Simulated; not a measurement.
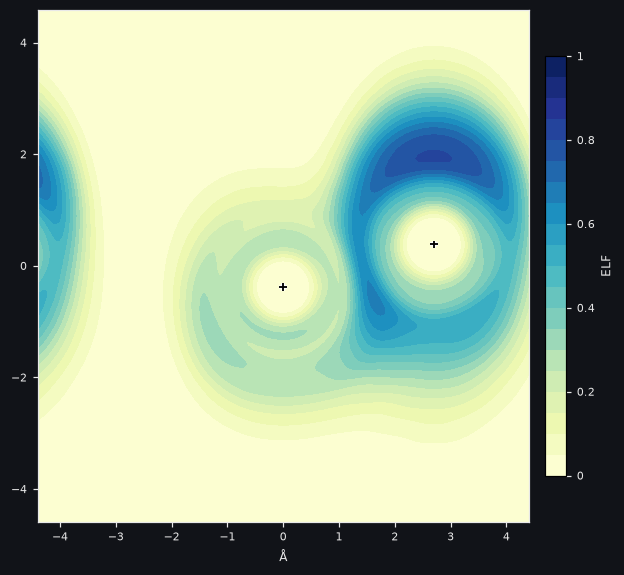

The ELF on a plane through atoms (crosses mark nuclei in the plane).

The calculation used DFT PBE, scalar-relativistic, plane waves, PAW.

Candidates:
A. Al9Ga8N16 (cell charge +3, with a compensating background) (cell with a defect), a = 7.75 Å, b = 7.75 Å, c = 7.75 Å, α = 109.37°, β = 109.37°, γ = 109.68°. 
B. InSb (slab), a = 4.68 Å, b = 4.68 Å, c = 24.96 Å, α = 90.00°, β = 90.00°, γ = 120.00°. 
C. Al8ZnGa7N16 (cell with a defect), a = 7.75 Å, b = 7.75 Å, c = 7.75 Å, α = 109.37°, β = 109.37°, γ = 109.68°. Spin-polarised.

> Which system is this?

Candidate B: InSb on the (110) plane of the calculation cell, a cut from vacuum to vacuum, which holds In and Sb. In–Sb (2.81 Å): the ELF is about 0.60 at the midpoint.

Timing: 3 timed runs behind this (inputs of 2 to 33 atoms) needed 5.6 to 75 s of wall time each, on 4 threads of Arm Neoverse V1. The hosts were shared, and the program was a development build.
